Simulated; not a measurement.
# PtSe2: a failed or faulty run and its cure

System: PtSe2 (3 atoms in the cell, total charge +4).
Method of run 1: DFT, r2SCAN, plane waves, PAW, no spin polarisation.

The structure derives from an entry of the Crystallography Open Database. Some settings of this run were made unusual or wrong on purpose. Text and figures count atoms from 1; the logs count them from 0 in places.

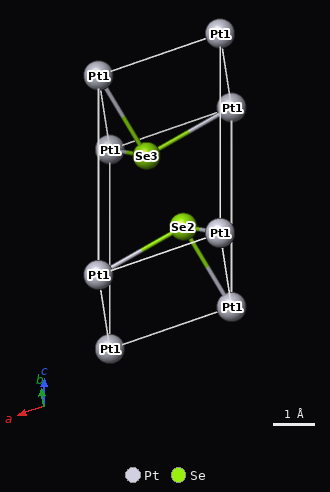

Fig. 1: The input geometry (ball-and-stick view of the cell of the calculation, seen at an oblique angle; atoms are numbered from 1 in the order of the input). Near neighbours in the crystal (not all of them lie inside the picture): Pt has 6 Se at 2.49 Å; Se has 3 Pt at 2.49 Å.

### Input, run 1
```yaml
crystal:
  lattice:
    - [3.6802137772, 0.0, 0.0]
    - [-1.8401068886, 3.1871586224, 0.0]
    - [0.0, 0.0, 5.7568742373]
  atoms:
    - { symbol: Pt, position: [0.0, 0.0, 0.0] }
    - { symbol: Se, position: [0.3333333333, 0.6666666667, 0.2254110361] }
    - { symbol: Se, position: [0.6666666667, 0.3333333333, 0.7745889639] }
basis:
  ecutwfc: 500
kpoints:
  mp_grid: { grid: [12, 12, 6] }
hamiltonian:
  xc: r2scan
scf:
  occupations: { method: gaussian, width: 0.02 }
  max_iter: 50
output:
  forces: true
  eigenvalues: true
  stress: true
relax:
  adjacent_minimum: "off"
  f_tol: 0.01
  max_steps: 30
  cell: { stress_tol: 0.1, fix: [volume] }
total_charge: 4
```

Command:
```bash
dft run input.yaml --threads 1 --pin off --max-ram 2560MiB --backend cpu --events-out ev --progress --plain --runs-dir out
```

Hardware: 1 thread of Arm Neoverse V2, 24 GiB of memory available, shared host.

### Output, shortened to warnings, some set-up lines, iterations and results (run 1)
```
Basis set: ecut = 500 eV, 1737 PW (Γ), exchange–correlation on 108×108×180 points (64 copies of the dense FFT grid, shifted against one another)
Symmetry: 12 space group operations
k-points: 100 of 864
Initial density: superposition of atomic densities (neutral atoms scaled as one to the charged cell's electrons: chi_scale 0, normalization atom), corrected by the library's trained network
[...]
SCF iter   1: F=—  HF=-23561.238471 eV  |F-HF|=—  |Δ(HF+E_count)|=         —  Δρ=3.32e-1  dr2=9.60e1  dr2_τ=3.48e0  ethr=1.77e-3  ⟨swp⟩=8.9  Hψ=15956  notcnv=0
SCF iter   2: F=—  HF=-23536.682282 eV  |F-HF|=—  |Δ(HF+E_count)|=    2.46e1  Δρ=2.86e-1  dr2=7.43e1  dr2_τ=2.03e1  ethr=1.77e-3  ⟨swp⟩=5.2  Hψ=8424  notcnv=0  defer=60
SCF iter   3: F=—  HF=-23532.239328 eV  |F-HF|=—  |Δ(HF+E_count)|=    4.44e0  Δρ=6.20e-2  dr2=6.09e0  dr2_τ=4.48e-1  ethr=1.77e-3  ⟨swp⟩=4.0  Hψ=7830  notcnv=0  defer=72
SCF iter   4: F=—  HF=-23531.535425 eV  |F-HF|=—  |Δ(HF+E_count)|=   7.04e-1  Δρ=2.39e-2  dr2=9.06e-1  dr2_τ=1.15e-2  ethr=1.77e-3  ⟨swp⟩=3.0  Hψ=5091  notcnv=0  defer=58
SCF iter   5: F=—  HF=-23531.475688 eV  |F-HF|=—  |Δ(HF+E_count)|=   5.97e-2  Δρ=5.74e-3  dr2=2.81e-2  dr2_τ=1.01e-3  ethr=1.77e-3  ⟨swp⟩=2.9  Hψ=3925  notcnv=0  defer=59
[... 60 lines ...]
SCF iter   5: F=—  HF=-23531.717512 eV  |F-HF|=—  |Δ(HF+E_count)|=   1.70e-7  Δρ=3.98e-6  dr2=2.22e-8  dr2_τ=1.62e-9  ethr=4.84e-10  ⟨swp⟩=2.1  Hψ=3767  notcnv=0
SCF iter   6: F=—  HF=-23531.717512 eV  |F-HF|=—  |Δ(HF+E_count)|=   3.27e-9  Δρ=8.87e-7  dr2=5.69e-10  dr2_τ=4.41e-11  ethr=4.82e-11  ⟨swp⟩=2.6  Hψ=4242  notcnv=0
SCF iter   7: F=-23531.717512 eV  HF=-23531.717512 eV  |F-HF|=1.46e-11  |Δ(HF+E_count)|=  8.00e-11  Δρ=2.82e-7  dr2=6.54e-11  dr2_τ=2.80e-12  ethr=1.00e-12  ⟨swp⟩=5.0  …
SCF 7 converged in 7 iterations: F = -23531.717512 eV  dr2 = 6.54e-11
relax step   7: F+E_penalty+E_count = -23531.71751173 eV  Δ(F+E_penalty+E_count) = -2.991e-4 eV  max|allowed force component| = 5.776e-3 eV/Å  Δτ_max = 0.0000 Å  P = -15.071 …
basis re-selected at this cell: Δ(F+E_penalty+E_count) = -2.991e-4 eV, ΔP = -0.002 GPa vs the last step (what re-selecting the basis moved, of the pressure what is left beyond the Pulay correction that the steps carried, after the strain that the cell walked since its last selection, with what the …
SCF converged after 7 iterations
Free energy (F): -23531.717512 eV
Harris-Foulkes:  -23531.717512 eV  (|F-HF|=1.46e-11)
Internal energy: -23531.716703 eV  (E = F + TS)
E sigma→0 (E₀):  -23531.717107 eV
Entropy (-TS):   -0.000809 eV (-0.270 meV/atom)
Fermi energy:    8.516724 eV
--- Per-component energies (eV) ---
  E_band       = -1194.520090
  E_kinetic    = 791.317761
  E_local      = -7363.521352  (includes V_loc(G=0)·N_el)
  E_nonlocal   = -982.725982
  E_hartree    = 3356.113502
  E_xc         = -395.747432
  E_vxc        = -477.924069  (∫ρ·V_xc dr)
  E_paw        = -13337.586736  (= ΣΔE_a)
  E_vpaw       = 97.149914  (= ΣTr[D̂ρ^β])
  E_aug_tail   = -0.000271  (compensation charges beyond the density's cutoff)
  E_vtau       = 28.956985  (kinetic-family band-sum trace: ∫τ·v_τ [+ j·A + Jᵃ·Aᵃ] dr)
  E_ewald      = -5595.805157
  E_core_change = -3.761035  (= ΣΔE_core)
  E_smearing   = -0.000809  (= −TS)
  E_closure    = 0.000000  (closes the sum)
  E_deformation_potential = 65.202425  (in the stress; not in F)
  Σ components = -23531.717512   (vs F -23531.717512, Δ=0.00e0)
--- Forces (eV/Å), atoms counted from 1 ---
  atom   1  Pt     0.00000000     0.00000000     0.00000000
  atom   2  Se     0.00000000     0.00000000    -0.00577565
  atom   3  Se     0.00000000     0.00000000     0.00577565
  max |Σ_I F_I| component: 8.41e-30 eV/Å
--- Stress (GPa, compression-positive) ---
      -15.068136       0.000000      -0.000000
       -0.000000     -15.068136       0.000000
        0.000000      -0.000000     -15.075911
  P = ⅓ Tr σ = -15.0707 GPa (-150.707 kbar)
--- Relaxed structure (6 steps of the walk, 6 accepted, 1 SCFs on fresh bases) ---
  F+E_penalty+E_count = -23531.71751173 eV   max|allowed force component| = 5.776e-3 eV/Å   (the final SCF, on the basis selected at the relaxed cell)
[...]
```

Question: What should be changed in this input?

Answer: A setting was made wrong on purpose: a charge that the system can't hold (`total_charge`). So large a charge makes the cell unphysical, and its energy depends on the uniform background. The program still converged; that alone doesn't make its numbers results for the intended system.

A run of the same system that converges differs from this input as follows (lines with − go, lines with + come):
```diff
-  max_iter: 50
-total_charge: 4
```

### Output, shortened to warnings, some set-up lines, iterations and results (run 2)
```
Basis set: ecut = 500 eV, 1737 PW (Γ), exchange–correlation on 108×108×180 points (64 copies of the dense FFT grid, shifted against one another)
Symmetry: 12 space group operations
k-points: 100 of 864
Initial density: superposition of atomic densities (neutral atoms: chi_scale 0, normalization atom), corrected by the library's trained network
[...]
SCF iter   1: F=—  HF=-23494.355659 eV  |F-HF|=—  |Δ(HF+E_count)|=         —  Δρ=6.17e-3  dr2=1.19e-2  dr2_τ=6.18e-2  ethr=1.77e-3  ⟨swp⟩=6.3  Hψ=11977  notcnv=0
SCF iter   2: F=—  HF=-23494.390954 eV  |F-HF|=—  |Δ(HF+E_count)|=   3.53e-2  Δρ=3.98e-3  dr2=4.59e-3  dr2_τ=4.38e-4  ethr=2.38e-5  ⟨swp⟩=2.0  Hψ=6434  notcnv=0  defer=100
SCF iter   3: F=—  HF=-23494.391995 eV  |F-HF|=—  |Δ(HF+E_count)|=   1.04e-3  Δρ=1.24e-3  dr2=8.29e-4  dr2_τ=1.28e-4  ethr=9.19e-6  ⟨swp⟩=2.0  Hψ=3632  notcnv=0  defer=100
SCF iter   4: F=—  HF=-23494.392118 eV  |F-HF|=—  |Δ(HF+E_count)|=   1.22e-4  Δρ=3.36e-4  dr2=1.07e-4  dr2_τ=1.83e-5  ethr=1.66e-6  ⟨swp⟩=2.0  Hψ=4016  notcnv=0  defer=100
SCF iter   5: F=—  HF=-23494.392117 eV  |F-HF|=—  |Δ(HF+E_count)|=   6.87e-7  Δρ=1.82e-4  dr2=1.33e-5  dr2_τ=9.50e-7  ethr=2.14e-7  ⟨swp⟩=2.0  Hψ=4932  notcnv=0  defer=100
[... 30 lines ...]
SCF iter   3: F=—  HF=-23494.412525 eV  |F-HF|=—  |Δ(HF+E_count)|=   2.84e-6  Δρ=2.45e-6  dr2=2.56e-9  dr2_τ=1.00e-9  ethr=7.32e-11  ⟨swp⟩=2.1  Hψ=5211  notcnv=0
SCF iter   4: F=—  HF=-23494.412525 eV  |F-HF|=—  |Δ(HF+E_count)|=   6.88e-9  Δρ=9.63e-7  dr2=5.98e-10  dr2_τ=7.97e-11  ethr=5.13e-12  ⟨swp⟩=3.0  Hψ=5416  notcnv=0
SCF iter   5: F=-23494.412525 eV  HF=-23494.412525 eV  |F-HF|=1.82e-11  |Δ(HF+E_count)|=  4.00e-11  Δρ=3.37e-7  dr2=1.00e-10  dr2_τ=1.46e-11  ethr=1.00e-12  ⟨swp⟩=3.0  …
SCF 5 converged in 5 iterations: F = -23494.412525 eV  dr2 = 1.00e-10
relax step   5: F+E_penalty+E_count = -23494.41252500 eV  Δ(F+E_penalty+E_count) = -1.963e-5 eV  max|allowed force component| = 2.515e-4 eV/Å  Δτ_max = 0.0000 Å  P = +0.425 …
basis re-selected at this cell: Δ(F+E_penalty+E_count) = -1.963e-5 eV, ΔP = -0.000 GPa vs the last step (what re-selecting the basis moved, of the pressure what is left beyond the Pulay correction that the steps carried, after the strain that the cell walked since its last selection, with what the …
SCF converged after 5 iterations
Free energy (F): -23494.412525 eV
Harris-Foulkes:  -23494.412525 eV  (|F-HF|=1.82e-11)
Internal energy: -23494.412525 eV  (E = F + TS)
E sigma→0 (E₀):  -23494.412525 eV
Fermi energy:    11.122621 eV
--- Per-component energies (eV) ---
  E_band       = -1092.041622
  E_kinetic    = 873.711830
  E_local      = -7605.382579  (includes V_loc(G=0)·N_el)
  E_nonlocal   = -988.026392
  E_hartree    = 3515.442032
  E_xc         = -446.486633
  E_vxc        = -549.015508  (∫ρ·V_xc dr)
  E_paw        = -13330.978786  (= ΣΔE_a)
  E_vpaw       = 113.697613  (= ΣTr[D̂ρ^β])
  E_aug_tail   = -0.000277  (compensation charges beyond the density's cutoff)
  E_vtau       = 32.089152  (kinetic-family band-sum trace: ∫τ·v_τ [+ j·A + Jᵃ·Aᵃ] dr)
  E_ewald      = -5508.930685
  E_core_change = -3.761035  (= ΣΔE_core)
  E_smearing   = -0.000000  (= −TS)
  E_closure    = -0.000000  (closes the sum)
  Σ components = -23494.412525   (vs F -23494.412525, Δ=0.00e0)
--- Forces (eV/Å), atoms counted from 1 ---
  atom   1  Pt    -0.00000000    -0.00000000     0.00000000
  atom   2  Se     0.00000000     0.00000000     0.00025154
  atom   3  Se     0.00000000    -0.00000000    -0.00025154
  max |Σ_I F_I| component: 1.16e-18 eV/Å
--- Stress (GPa, compression-positive) ---
        0.430731       0.000000      -0.000000
        0.000000       0.430731       0.000000
       -0.000000       0.000000       0.413370
  P = ⅓ Tr σ = 0.4249 GPa (4.249 kbar)
--- Relaxed structure (4 steps of the walk, 4 accepted, 1 SCFs on fresh bases) ---
  F+E_penalty+E_count = -23494.41252500 eV   max|allowed force component| = 2.515e-4 eV/Å   (the final SCF, on the basis selected at the relaxed cell)
  cell:  # Å, volume = 67.5248 Å³
    - [3.7188614082914837, -9.283058869213986e-34, 3.4811470759552446e-33]
[...]
```

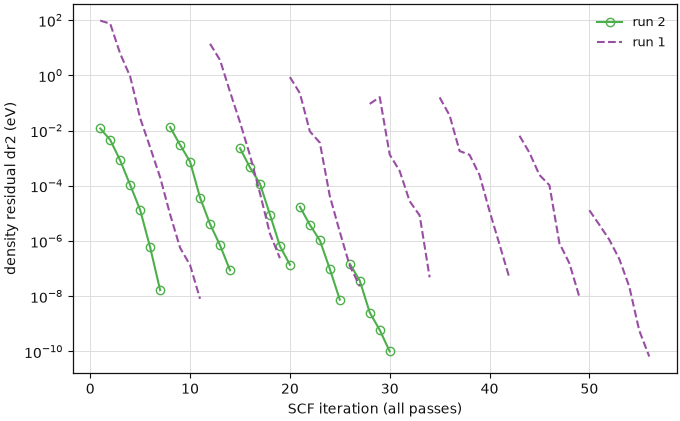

Fig. 2: Convergence of the two runs: density residual dr2 against the SCF iteration. A break in a curve parts two SCF passes. Run 2 takes 30 iterations in all, and run 1 takes 56.

### The two runs side by side

| quantity | run 1 | run 2 |
| --- | --- | --- |
| outcome | converged | converged |
| free energy per atom (eV) | −7843.9058 | −7831.4708 |
| gap on the mesh (eV) | 0.00 | 0.40 |
| pressure (GPa) | −15.07 | 0.42 |
| largest force (eV/Å) | 0.006 | 0.000 |
| SCF iterations | 56 | 30 |
| irreducible k-points | 100 | 100 |
| wall time (shared host) | 2.7 min | 1.7 min |

The total energies belong to different systems, so their difference says nothing on which is more stable or more accurate. A gap of 0.40 eV opens on the mesh, where run 1 has none. The pressure goes from −15.07 to 0.42 GPa. A charged cell is computed with a uniform neutralising background, so its energy and pressure depend on the cell and aren't those of a real crystal. The SCF takes 30 iterations over all geometry steps against 56. On the same kind of shared host run 2 took about 0.63 times as long.

Notes on run 2: Spin–orbit coupling is left out, which matters for Pt.
